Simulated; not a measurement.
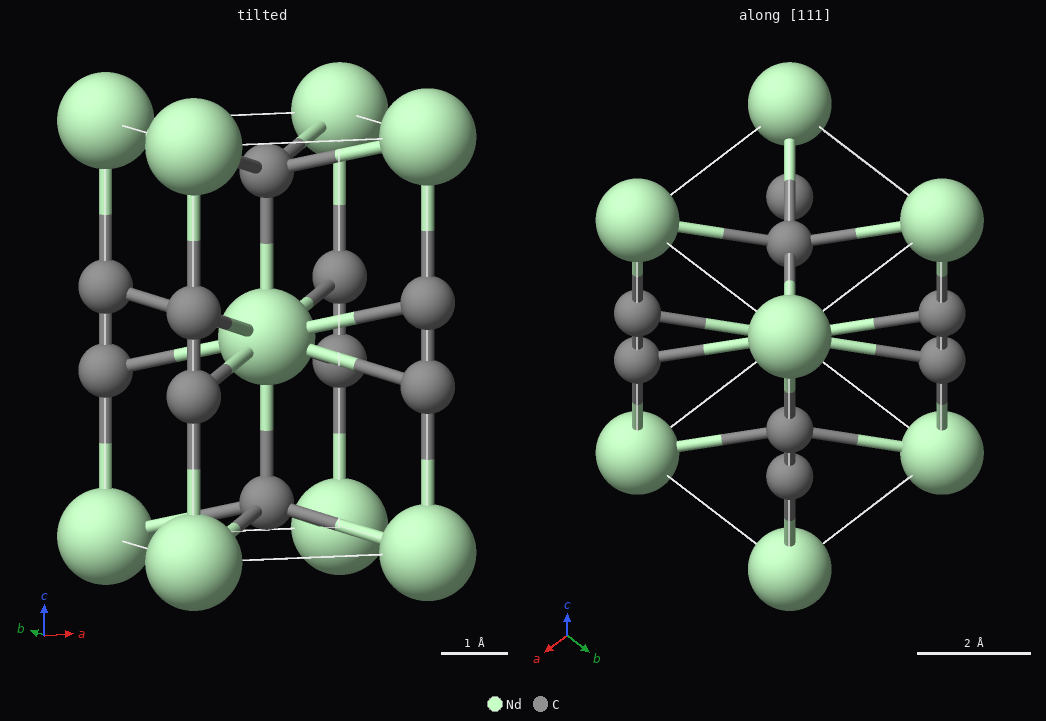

Ball-and-stick representation of a periodic structure, projected slightly off an axis and along [111]. The frame is the conventional unit cell; atoms at its boundary are shown with their periodic copies.

The structure is one of NdC$_{2}$. Its lattice is body-centred tetragonal, its space group I4/mmm (No. 139). Atoms per cell: 6 (2 Nd, 4 C). The Nd atoms are each bonded to ten C at about 2.5 to 2.8 Å. Each C atom is coordinated by five Nd and one C (about 2.5 to 2.8 Å to Nd, 1.3 Å to C). The bonds build a three-dimensional framework.

The initial geometry was a structure as deposited in the Crystallography Open Database. Earlier steps of the study may have refined or changed the cell and positions. It was set up as input for a calculation with the program.

The run behind this (3 atoms in its input) lasted 1.1 s of wall time on one thread (processor not recorded). The program was a development build.
